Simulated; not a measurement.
**BP: geometry relaxation**

System: BP (I-4m2, 4 atoms in the cell).
Method: DFT PBEsol, scalar-relativistic, plane waves, PAW, no spin polarisation.

The structure derives from a Materials Project entry. It belongs to a series of runs on one base structure; here: biaxial strain in the a-b plane, c and atoms relaxed: +4.5 %.

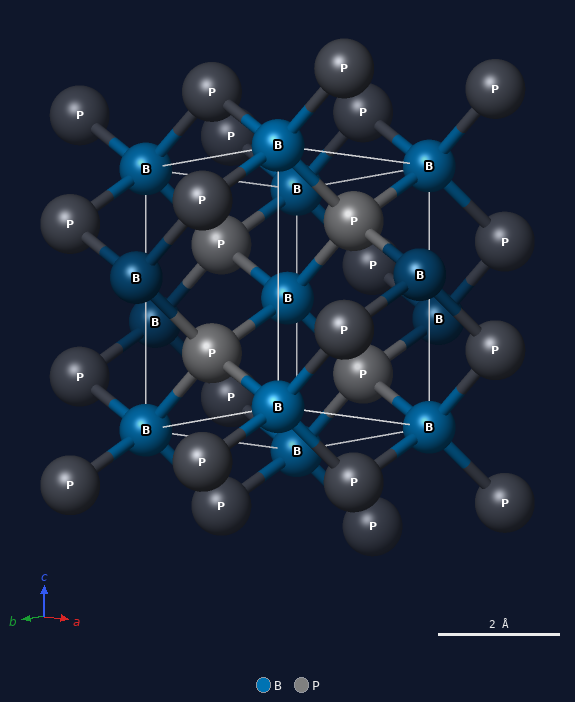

*The starting structure (ball-and-stick view of the cell of the calculation, seen at an oblique angle; neighbours outside the cell are drawn fainter).*

Near neighbours in the crystal (not all of them lie inside the picture): B has 4 P at 2.00 Å; P has 4 B at 2.00 Å.

Input file
```yaml
crystal:
  lattice:
    - [2.3618052839, 2.3618052839, 0.0]
    - [-2.3618052839, 2.3618052839, 0.0]
    - [0.0, 0.0, 4.3981560599]
  atoms:
    - { symbol: B, position: [0.0, 0.0, 0.0] }
    - { symbol: B, position: [0.5, 0.5, 0.5] }
    - { symbol: P, position: [0.5, 0.0, 0.75] }
    - { symbol: P, position: [0.0, 0.5, 0.25] }
basis:
  ecutwfc: 420
kpoints:
  mp_grid: { grid: [8, 8, 6] }
hamiltonian:
  xc: pbesol
scf:
  occupations: { method: gaussian, width: 0.02 }
output:
  forces: true
  stress: true
  eigenvalues: true
  write_density: true
  write_potential: true
  elf: true
  volumetric_format: npy
relax:
  adjacent_minimum: "off"
  f_tol: 0.008
  max_steps: 40
  cell: { stress_tol: 0.015, fix: [a, b, gamma] }
```

Run on 1 thread of Arm Neoverse V2, 24 GiB of memory available, shared host.

Launch command:
```bash
dft run input.yaml --threads 1 --pin off --max-ram 2560MiB --backend cpu --events-out ev --progress --plain --runs-dir out
```

The program's output
```
Engine: dft, aarch64-unknown-linux-gnu
Pseudopotentials: kind: paw
Pseudopotential: B, paw, valence charge 3, recommended cutoff 420 eV (normal), B.paw
Pseudopotential: P, paw, valence charge 5, recommended cutoff 420 eV (normal), P.paw
Functional definition: PBEsol
  exchange = pbesol_x
  correlation = pbesol_c
Crystal: 4 atoms, lattice volume = 49.067 Å³
Basis set: ecut = 420 eV, 959 PW (Γ), exchange–correlation on 48×48×60 points (8 copies of the dense FFT grid, shifted against one another)
Bands: 12, of which v1, the nominal top of the filled ones, is band 8 counted from 1 (7 counted from 0)
Symmetry: 16 space group operations
Space group: I-4m2 (ITA 119), of the structure as read, at distance tolerance 3.7e-5 Å
k-points: 60 of 384 (time reversal used)
Non-local potential: B, projectors of the file, l = 0: 2, l = 1: 2, l = 2: 1
Non-local potential: P, projectors of the file, l = 0: 2, l = 1: 2, l = 2: 2
PAW form: soft (Blöchl's): semilocal exchange-correlation on the pseudo side does not see the compensation charge
PAW frozen core: B, regenerated for the run's functional, and the local potential with it (the file was generated under x = pbe(κ = 0.804, μ = 0.2195149727645171), c = pbe(β = 0.06672455060314922))
PAW frozen core: P, regenerated for the run's functional, and the local potential with it (the file was generated under x = pbe(κ = 0.804, μ = 0.2195149727645171), c = pbe(β = 0.06672455060314922))
PAW one-centre angular grid: B, 110 points (default); XC on 64 Gauss nodes
PAW one-centre angular grid: P, 110 points (default); XC on 64 Gauss nodes
Initial density: superposition of atomic densities (neutral atoms: chi_scale 0, normalization atom), corrected by the library's trained network
Initial wavefunctions: pseudopotential atomic-orbital guess
Functional: x = pbesol(κ = 0.804, μ = 0.12345679012345678), c = pbesol(β = 0.046)
SCF iter   1: F=—  HF=-1786.970530 eV  |F-HF|=—  |Δ(HF+E_count)|=         —  Δρ=3.89e-3  dr2=9.32e-3  ethr=1.77e-3  ⟨swp⟩=6.4  Hψ=5264  notcnv=0
preconditioner: auto → none  [insulator: Δε(μ)=0.153 eV  Ē_g=10.446 eV  σ=0.020 eV  W_gap=1.00  n_scr=6 (ndim 8)  ℏωp=21.2 eV  f_vac=0.000  D(μ)=0.00/eV (n_scr^D=0)  ε∞_Penn≈5.1]
SCF iter   2: F=—  HF=-1786.968539 eV  |F-HF|=—  |Δ(HF+E_count)|=   1.99e-3  Δρ=1.36e-3  dr2=9.79e-4  ethr=5.83e-5  ⟨swp⟩=3.0  Hψ=1886  notcnv=0
SCF iter   3: F=—  HF=-1786.968328 eV  |F-HF|=—  |Δ(HF+E_count)|=   2.11e-4  Δρ=4.75e-4  dr2=1.02e-4  ethr=6.12e-6  ⟨swp⟩=2.9  Hψ=1231  notcnv=0
SCF iter   4: F=—  HF=-1786.968327 eV  |F-HF|=—  |Δ(HF+E_count)|=   6.15e-7  Δρ=1.02e-4  dr2=2.32e-6  ethr=6.34e-7  ⟨swp⟩=2.2  Hψ=1209  notcnv=0
SCF iter   5: F=—  HF=-1786.968335 eV  |F-HF|=—  |Δ(HF+E_count)|=   8.09e-6  Δρ=1.68e-5  dr2=1.67e-7  ethr=1.45e-8  ⟨swp⟩=2.5  Hψ=1196  notcnv=0
SCF iter   6: F=-1786.968335 eV  HF=-1786.968335 eV  |F-HF|=4.99e-9  |Δ(HF+E_count)|=   4.57e-8  Δρ=4.25e-6  dr2=8.36e-9  ethr=6.25e-10  ⟨swp⟩=9.3  Hψ=5165  notcnv=0
SCF 1 converged in 6 iterations: F = -1786.968335 eV  dr2 = 8.36e-9
  greatest PAW one-centre occupation: 0.769 electrons in one spin orbital (limit 2), on the P atom at site 3 (counted from 0), in its partial waves of l = 0
relax step   1: F+E_penalty+E_count = -1786.96833528 eV  Δ(F+E_penalty+E_count) = +0.000e0 eV  max|allowed force component| = 7.633e-17 eV/Å  Δτ_max = 0.0000 Å  P = -9.226 GPa  Ω = 49.067 Å³  fix = [a, b, gamma]  reactions: a -14.635, b -14.635 GPa  (6 SCF iters, dr2 threshold 1.00e-7 eV, accepted)
Crystal: 4 atoms, lattice volume = 49.330 Å³
Basis set: ecut = 420 eV, 975 PW (Γ), exchange–correlation on 48×48×60 points (8 copies of the dense FFT grid, shifted against one another)
Initial density: handed on by an earlier stage of this run
Initial wavefunctions: those handed on with the density
iter 1 solved again at ethr=2.88e-6 eV; its pass at ethr=3.10e-3 eV (dr2=4.62e-4 eV) is discarded
SCF iter   1: F=—  HF=-1786.969676 eV  |F-HF|=—  |Δ(HF+E_count)|=         —  Δρ=8.51e-4  dr2=4.54e-4  ethr=2.88e-6  ⟨swp⟩=2.9  Hψ=5846  notcnv=0
preconditioner: auto → none  [insulator: Δε(μ)=0.259 eV  Ē_g=10.430 eV  σ=0.020 eV  W_gap=1.00  n_scr=6 (ndim 8)  ℏωp=21.1 eV  f_vac=0.000  D(μ)=0.00/eV (n_scr^D=0)  ε∞_Penn≈5.1]
SCF iter   2: F=—  HF=-1786.969540 eV  |F-HF|=—  |Δ(HF+E_count)|=   1.36e-4  Δρ=2.42e-4  dr2=2.76e-5  ethr=2.84e-6  ⟨swp⟩=2.3  Hψ=1158  notcnv=0
SCF iter   3: F=—  HF=-1786.969540 eV  |F-HF|=—  |Δ(HF+E_count)|=   5.77e-7  Δρ=9.38e-5  dr2=3.25e-6  ethr=1.73e-7  ⟨swp⟩=2.8  Hψ=1226  notcnv=0
SCF iter   4: F=-1786.969540 eV  HF=-1786.969540 eV  |F-HF|=3.39e-8  |Δ(HF+E_count)|=   4.28e-8  Δρ=1.81e-5  dr2=6.81e-8  ethr=2.50e-9  ⟨swp⟩=11.1  Hψ=5980  notcnv=0
SCF 2 converged in 4 iterations: F = -1786.969540 eV  dr2 = 6.81e-8
relax step   2: F+E_penalty+E_count = -1786.96953990 eV  Δ(F+E_penalty+E_count) = -1.205e-3 eV  max|allowed force component| = 1.076e-16 eV/Å  Δτ_max = 0.0000 Å  P = -9.924 GPa  Ω = 49.330 Å³  energy of the carried Pulay correction = -1.946e-4 eV  fix = [a, b, gamma]  reactions: a -14.942, b -14.942 GPa  (4 SCF iters, dr2 threshold 4.00e-7 eV, accepted)
Crystal: 4 atoms, lattice volume = 49.350 Å³
iter 1 solved again at ethr=1.77e-8 eV; its pass at ethr=3.10e-3 eV (dr2=2.84e-6 eV) is discarded
SCF iter   1: F=—  HF=-1786.969528 eV  |F-HF|=—  |Δ(HF+E_count)|=         —  Δρ=7.05e-5  dr2=2.78e-6  ethr=1.77e-8  ⟨swp⟩=2.9  Hψ=5688  notcnv=0
preconditioner: auto → none  [insulator: Δε(μ)=0.270 eV  Ē_g=10.430 eV  σ=0.020 eV  W_gap=1.00  n_scr=6 (ndim 8)  ℏωp=21.1 eV  f_vac=0.000  D(μ)=0.00/eV (n_scr^D=0)  ε∞_Penn≈5.1]
SCF iter   2: F=—  HF=-1786.969532 eV  |F-HF|=—  |Δ(HF+E_count)|=   4.80e-6  Δρ=2.44e-5  dr2=2.15e-7  ethr=1.74e-8  ⟨swp⟩=2.5  Hψ=1179  notcnv=0
SCF iter   3: F=—  HF=-1786.969532 eV  |F-HF|=—  |Δ(HF+E_count)|=   3.74e-9  Δρ=1.08e-5  dr2=3.33e-8  ethr=1.95e-10  ⟨swp⟩=8.8  Hψ=4770  notcnv=0
SCF iter   4: F=-1786.969532 eV  HF=-1786.969532 eV  |F-HF|=3.46e-10  |Δ(HF+E_count)|=   9.38e-9  Δρ=1.60e-6  dr2=5.38e-10  ethr=1.95e-10  ⟨swp⟩=7.5  Hψ=3732  notcnv=0
SCF 3 converged in 4 iterations: F = -1786.969532 eV  dr2 = 5.38e-10
relax step   3: F+E_penalty+E_count = -1786.96953232 eV  Δ(F+E_penalty+E_count) = +7.574e-6 eV  max|allowed force component| = 1.978e-16 eV/Å  Δτ_max = 0.0000 Å  P = -9.975 GPa  Ω = 49.350 Å³  energy of the carried Pulay correction = -2.093e-4 eV  fix = [a, b, gamma]  reactions: a -14.964, b -14.964 GPa  (4 SCF iters, dr2 threshold 3.12e-8 eV, accepted)
Initial wavefunctions: pseudopotential atomic-orbital guess (no wavefunctions were taken with the density)
iter 1 solved again at ethr=3.61e-7 eV; its pass at ethr=3.10e-3 eV (dr2=5.78e-5 eV) is discarded
SCF iter   1: F=—  HF=-1786.969758 eV  |F-HF|=—  |Δ(HF+E_count)|=         —  Δρ=1.47e-5  dr2=1.11e-8  ethr=3.61e-7  ⟨swp⟩=3.1  Hψ=7445  notcnv=0
eigensolver tolerance schedule: the retry pair's looser diagonalisation over-reported the residual by 5223.47 of it (diagonalisation noise at 1.56 of the residual, at the tolerance the schedule requests for it); recorded, not acted on — ethr = c·dr2/N_el stays at c = 1.0e-1
SCF iter   2: F=—  HF=-1786.969763 eV  |F-HF|=—  |Δ(HF+E_count)|=   4.88e-6  Δρ=7.58e-6  dr2=2.85e-9  ethr=6.92e-11  ⟨swp⟩=3.0  Hψ=1467  notcnv=0
SCF iter   3: F=—  HF=-1786.969763 eV  |F-HF|=—  |Δ(HF+E_count)|=   1.53e-8  Δρ=3.29e-7  dr2=2.01e-11  ethr=1.78e-11  ⟨swp⟩=2.7  Hψ=1219  notcnv=0
SCF iter   4: F=-1786.969763 eV  HF=-1786.969763 eV  |F-HF|=1.59e-12  |Δ(HF+E_count)|=  1.48e-11  Δρ=1.04e-7  dr2=1.98e-12  ethr=1.00e-12  ⟨swp⟩=6.8  Hψ=3877  notcnv=0
SCF 4 converged in 4 iterations: F = -1786.969763 eV  dr2 = 1.98e-12
relax step   4: F+E_penalty+E_count = -1786.96976256 eV  Δ(F+E_penalty+E_count) = -2.302e-4 eV  max|allowed force component| = 1.978e-16 eV/Å  Δτ_max = 0.0000 Å  P = -9.969 GPa  Ω = 49.350 Å³  fix = [a, b, gamma]  reactions: a -14.961, b -14.961 GPa  stress off target by 1.40e-2 GPa on what of the cell is left free  SCF on the basis re-selected at this cell (its energy is not comparable with the rows above)  (4 SCF iters)
```

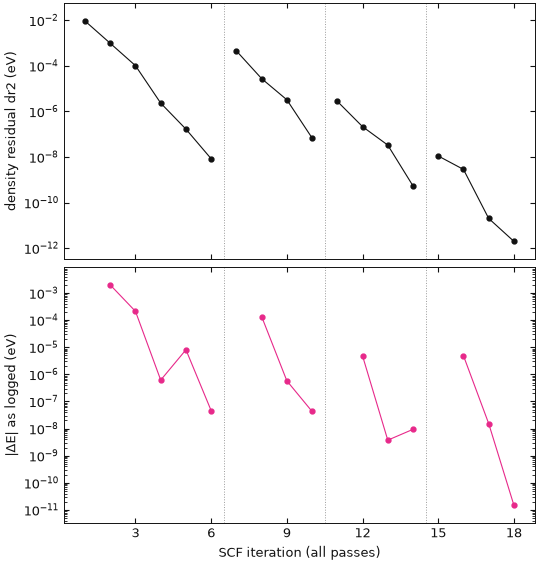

*Convergence of the self-consistent field: density residual dr2 and size of the energy change against the SCF iteration. The dotted lines part the SCF passes of the relaxation: geometry steps, rejected trials and re-solves on a re-selected basis.*

The passes take 6, 4, 4 and 4 iterations.

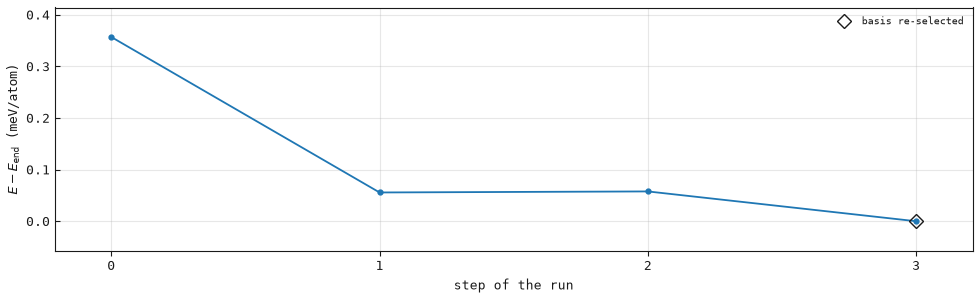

*Progress of the relaxation, step by step (the first geometry is step 0 here and step 1 in the log).*

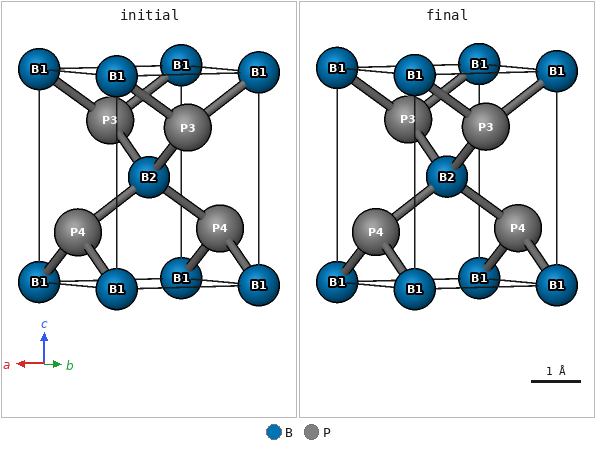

*Before (left) and after (right) the relaxation, at one scale (ball-and-stick view of the cell of the calculation, seen at an oblique angle).*

No atom moves by more than 0.005 Å relative to the cell. Cell: a = b stay at 3.340 Å, c 4.398 → 4.424 Å (+0.6 %). Volume +0.6 %. The space group stays I-4m2 (No. 119). Over 2 geometry steps the energy falls by 0.3 meV per atom. All forces vanish by symmetry, so only the cell relaxes. Pressure: −9.23 GPa at the start and −9.97 GPa at the end. A last SCF at the same geometry on a re-selected plane-wave basis shifts the energy by −0.1 meV per atom.

```
basis re-selected at this cell: Δ(F+E_penalty+E_count) = -2.302e-4 eV, ΔP = +0.006 GPa vs the last step (what re-selecting the basis moved, of the pressure what is left beyond the Pulay correction that the steps carried, after the strain that the cell walked since its last selection, with what the two solves' SCF thresholds leave and, on support functions, any second-order correction that the steps lacked; it is no measure of the basis error at this ecutwfc). This SCF's stress stands 1.40e-2 GPa from its target on what of the cell is left free (relax.cell.stress_tol is 1.50e-2 GPa) and its largest allowed force component is 1.98e-16 eV/Å (relax.f_tol is 8.00e-3 eV/Å): within both
SCF converged after 4 iterations
Free energy (F): -1786.969763 eV
Harris-Foulkes:  -1786.969763 eV  (|F-HF|=1.59e-12)
Internal energy: -1786.969763 eV  (E = F + TS)
E sigma→0 (E₀):  -1786.969763 eV
Fermi energy:    9.021954 eV
--- Per-component energies (eV) ---
  E_band       = 35.232563
  E_kinetic    = 237.312027
  E_local      = -142.332759  (includes V_loc(G=0)·N_el)
  E_nonlocal   = 89.730576
  E_hartree    = 34.593962
  E_xc         = -186.446264
  E_vxc        = -198.239113  (∫ρ·V_xc dr)
  E_paw        = -1258.940088  (= ΣΔE_a)
  E_vpaw       = -20.426086  (= ΣTr[D̂ρ^β])
  E_aug_tail   = -0.000001  (compensation charges beyond the density's cutoff)
  E_ewald      = -561.008829
  E_core_change = 0.121614  (= ΣΔE_core)
  E_smearing   = -0.000000  (= −TS)
  E_closure    = -0.000000  (closes the sum)
  Σ components = -1786.969763   (vs F -1786.969763, Δ=0.00e0)
--- Forces (eV/Å), atoms counted from 1 ---
  atom   1  B      0.00000000     0.00000000     0.00000000
  atom   2  B      0.00000000     0.00000000     0.00000000
  atom   3  P     -0.00000000    -0.00000000    -0.00000000
  atom   4  P     -0.00000000    -0.00000000    -0.00000000
  max |Σ_I F_I| component: 3.75e-16 eV/Å
--- Stress (GPa, compression-positive) ---
      -14.961225      -0.000000       0.000000
       -0.000000     -14.961225      -0.000000
        0.000000      -0.000000       0.014001
  P = ⅓ Tr σ = -9.9695 GPa (-99.695 kbar)
--- Band table (eV; the first three rows and the last of 60) ---
  k-point 0: bands = ["-6.5087", "-1.5261", "0.5739", "4.1422", "4.1422", "8.3089", "8.3089", "8.8873", "9.3636", "9.5094", "11.5615", "11.9352"]
  k-point 1: bands = ["-6.3344", "-2.4734", "1.6702", "4.3060", "4.3060", "7.6998", "7.6998", "8.2912", "9.1576", "10.2094", "11.2005", "12.6860"]
  k-point 2: bands = ["-5.8159", "-3.8217", "3.4414", "4.7909", "4.7909", "6.5971", "6.5971", "6.9155", "9.3013", "10.4734", "11.5259", "14.2081"]
  k-point 59: bands = ["-1.8022", "-1.8022", "0.5846", "0.5846", "3.0764", "3.0764", "3.2153", "3.2153", "14.3850", "14.3850", "15.7680", "15.7680"]
--- Relaxed structure (3 steps of the walk, 3 accepted, 1 SCFs on fresh bases) ---
  F+E_penalty+E_count = -1786.96976256 eV   max|allowed force component| = 1.978e-16 eV/Å   (the final SCF, on the basis selected at the relaxed cell)
  cell:  # Å, volume = 49.3500 Å³
    - [2.3618052839, 2.3618052839, -3.727430546575274e-34]
    - [-2.3618052839, 2.3618052839, 3.727430546575274e-34]
    - [-6.941224730942102e-34, 0.0, 4.423526451084519]
  atoms:
    - { symbol: B, position: [2.038620581378948e-35, 1.0193102906894741e-35, 8.210528677347963e-36] }
    - { symbol: B, position: [0.49999999999999994, 0.49999999999999994, 0.5] }
    - { symbol: P, position: [0.49999999999999994, -1.1021057882490108e-34, 0.75] }
    - { symbol: P, position: [3.673685960830036e-35, 0.49999999999999994, 0.25] }
```

Trajectory as extended XYZ (Å, eV, eV/Å), 4 frames, from step=1 to step=4
```
4
Lattice="2.3618 2.3618 0.0000 -2.3618 2.3618 0.0000 0.0000 0.0000 4.3982" Properties=species:S:1:pos:R:3:forces:R:3 step=1 energy=-1786.96834 pressure_GPa=-9.23
B     0.0000    0.0000    0.0000    0.0000   0.0000   0.0000
B     0.0000    2.3618    2.1991    0.0000   0.0000   0.0000
P     1.1809    1.1809    3.2986    0.0000   0.0000   0.0000
P    -1.1809    1.1809    1.0995    0.0000   0.0000   0.0000
4
Lattice="2.3618 2.3618 0.0000 -2.3618 2.3618 0.0000 0.0000 0.0000 4.4217" Properties=species:S:1:pos:R:3:forces:R:3 step=2 energy=-1786.96954 pressure_GPa=-9.92
B     0.0000    0.0000    0.0000    0.0000   0.0000   0.0000
B     0.0000    2.3618    2.2109    0.0000   0.0000   0.0000
P     1.1809    1.1809    3.3163    0.0000   0.0000   0.0000
P    -1.1809    1.1809    1.1054    0.0000   0.0000   0.0000
4
Lattice="2.3618 2.3618 0.0000 -2.3618 2.3618 0.0000 0.0000 0.0000 4.4235" Properties=species:S:1:pos:R:3:forces:R:3 step=3 energy=-1786.96953 pressure_GPa=-9.98
B     0.0000    0.0000    0.0000    0.0000   0.0000   0.0000
B     0.0000    2.3618    2.2118    0.0000   0.0000   0.0000
P     1.1809    1.1809    3.3176    0.0000   0.0000   0.0000
P    -1.1809    1.1809    1.1059    0.0000   0.0000   0.0000
4
Lattice="2.3618 2.3618 0.0000 -2.3618 2.3618 0.0000 0.0000 0.0000 4.4235" Properties=species:S:1:pos:R:3:forces:R:3 step=4 energy=-1786.96976 pressure_GPa=-9.97
B     0.0000    0.0000    0.0000    0.0000   0.0000   0.0000
B     0.0000    2.3618    2.2118    0.0000   0.0000   0.0000
P     1.1809    1.1809    3.3176    0.0000   0.0000   0.0000
P    -1.1809    1.1809    1.1059    0.0000   0.0000   0.0000
```

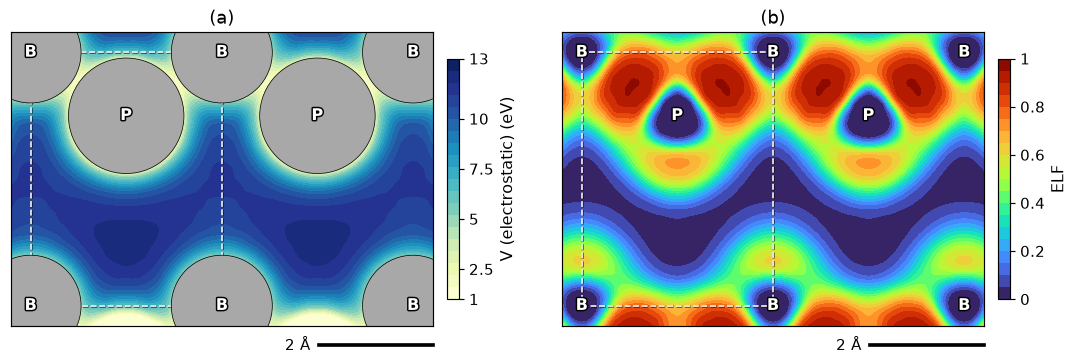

*(a) electrostatic potential (local pseudopotential plus Hartree) felt by an electron; (b) ELF on the (010) plane of the conventional cell. Grey discs, where drawn, cover atomic cores.*

The section cuts through B and P sites. B–P (2.00 Å): the ELF peaks at about 0.95 between the atoms, which marks a shared electron pair. Outside the cores the potential energy rises away from the atoms and is highest about 2.0 Å from the nearest atoms; outside the discs it spans about 11 eV, and its zero is arbitrary. The plotted fields are those of the smooth pseudo-waves, so they aren't physical inside the PAW spheres.

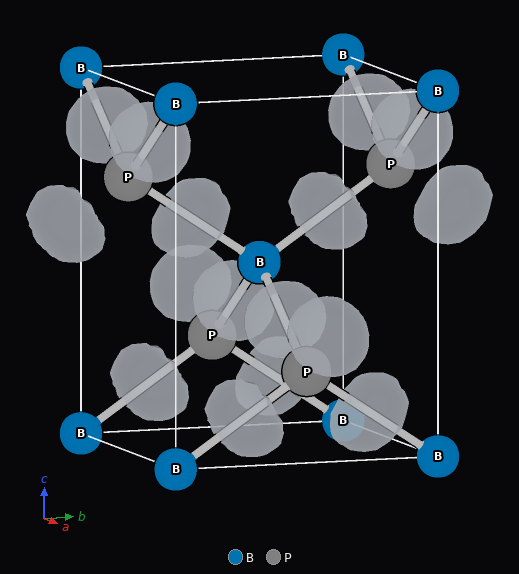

*Isosurface of the ELF at 0.85 (grey), seen slightly off an axis. Core shells and regions of very low density are left out. Sticks mark near contacts. The outline is the cell set on symmetry axes.*

The ELF exceeds this value in eight regions between bonded B–P atoms (shared pairs), counted in one cell of 4 atoms. Profiles from the grid: B–P (2.00 Å): the ELF peaks at about 0.95 between the atoms, which marks a covalent bond.

Results in brief

| quantity | value |
| --- | --- |
| outcome | converged |
| space group (tolerance 0.01 Å) | I-4m2 (119) |
| electrons treated | 16 |
| free energy | −1786.9698 eV |
| Fermi energy | 9.022 eV |
| gap on the k-point mesh | 0.27 eV |
| pressure | −9.97 GPa |
| final volume | 49.35 Å³ |
| largest force (length of the vector) at the end | under 0.001 eV/Å |
| final cell | a = 3.340 Å, b = 3.340 Å, c = 4.424 Å, α = 90.00°, β = 90.00°, γ = 90.00° |
| wall time | 14 s |
| peak memory | 0.34 GiB |
